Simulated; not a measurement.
The calculation's input:

```
crystal:
  lattice:
    - [4.3307028673, 0.0, 0.0]
    - [0.0, 4.7557727799, 0.0]
    - [0.0, 0.0, 25.0013298649]
  atoms:
    - { symbol: Al, position: [0.0, 0.5, 0.2999840425] }
    - { symbol: Sr, position: [0.5, 0.0, 0.3499880319] }
    - { symbol: Ge, position: [0.0, 0.5, 0.3999920212] }
    - { symbol: Al, position: [0.5, 0.5, 0.4499960106] }
    - { symbol: Sr, position: [0.0, 0.0, 0.5] }
    - { symbol: Ge, position: [0.5, 0.5, 0.5500039894] }
    - { symbol: Al, position: [0.0, 0.5, 0.6000079788] }
    - { symbol: Sr, position: [0.5, 0.0, 0.6500119681] }
    - { symbol: Ge, position: [0.0, 0.5, 0.7000159575] }
basis:
  ecutwfc: 420
kpoints:
  mp_grid: { grid: [8, 7, 1] }
hamiltonian:
  xc: pbe
scf:
  occupations: { method: gaussian, width: 0.1 }
output:
  forces: true
  stress: true
  eigenvalues: true
  write_density: true
  write_potential: true
  elf: true
  volumetric_format: npy
efield:
  axis: 3
  dipole_correction: true
  ramp_width: 0.04
```

Command:

```sh
dft run input.yaml --threads 1 --pin off --max-ram 3072MiB --backend cpu --events-out ev --progress --plain --runs-dir out
```

Not relaxed (largest force component 0.6 eV/Å); computed without spin polarisation.

All numbers below come from DFT PBE, scalar-relativistic, plane waves, PAW.

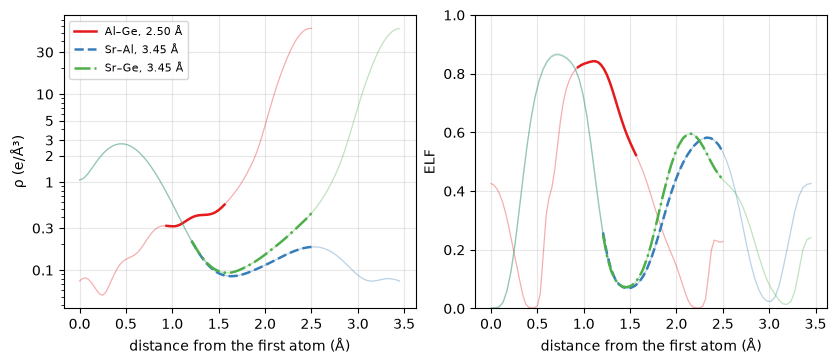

SrAlGe (slab). Valence pseudo-density and electron localisation function along straight lines between neighbouring atoms. Thin, pale parts lie inside the atomic spheres.

In a PAW calculation such maps are meaningful between the atoms, not at the nuclei.

Q: Compare the contacts.

A: Al–Ge (2.50 Å): ρ is about 0.41 e/Å³ halfway, with its minimum of 0.31 e/Å³ about 1.0 Å from Al; the ELF peaks at about 0.85 between the atoms.
Sr–Al (3.45 Å): the density is about 0.09 e/Å³ at the midpoint; the ELF peaks at about 0.60 in the valence shell of Al, 1.1 Å from its nucleus, and drops to about 0.05 between the two atoms: no shared electron pair shows on this line.
Sr–Ge (3.45 Å): the density is about 0.1 e/Å³ at the midpoint; the ELF peaks at about 0.60 in the valence shell of Ge, 1.3 Å from its nucleus, and drops to about 0.05 between the two atoms; no shared electron pair shows on this line.

Timing: the PBE single point behind this (9 atoms in its input) needed 72 s of wall time on one thread (processor not recorded). The program was a development build.
